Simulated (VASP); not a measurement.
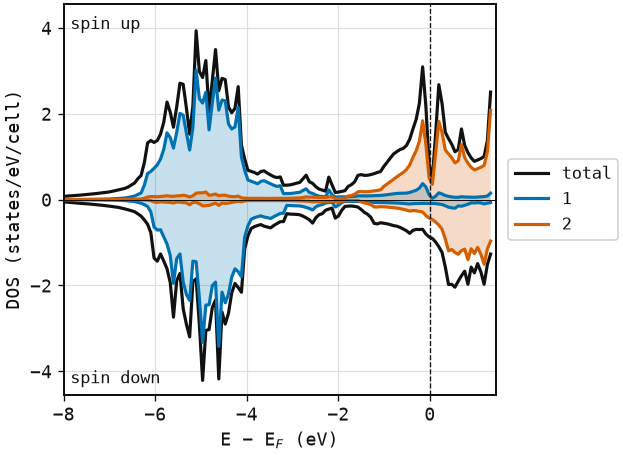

Density of states. Energies are counted from the Fermi level. The partial curves are projected inside the PAW spheres; the rest of the total lies in parts that aren't drawn and between the spheres. Spin-down states are drawn negative.

Calculation on CsCl-type TiAu, space group Pm-3m, 2 atoms in the cell; cubic a = 3.279 Å.

Computed with VASP 6.6.1: PBEsol, VASP PAW PBE potentials, release 64 (Ti_sv, Au), collinear spin, typed start, no spin-orbit coupling, 10×10×10 k mesh in the self-consistent step, 520 eV cutoff, Fermi-Dirac smearing of 0.03 eV.

The numbered curves are projections. Which is which? The candidates: Au d, Ti d.

1 is Au d; 2 is Ti d.

Metal or insulator, and how many states lie at the Fermi level?

It is a metal. The density of states is about 2 per eV and cell at the Fermi level (mean within 0.1 eV) and changes fast nearby: within 0.3 eV it runs from 1.4 to 3.8 per eV and cell.

The density of states was taken on a 15×15×15 mesh with the tetrahedron method. The run ends ferromagnetic, with 1.03 μB a cell. The PAW data sets were made with another functional. Spin-orbit coupling is left out, which matters for Au. The magnetic state is the one that this start led to; another may lie lower. Most measured crystals of this composition in the Crystallography Open Database have another space group (No. 51).

Time and hardware: the VASP run behind this (2 atoms in its input) needed 56 s of wall time on one MPI rank of Intel Xeon 6975P-C (Granite Rapids). The command was `mpirun -np 1 vasp_std > vasp.out`. The host was shared, so the time is rough.
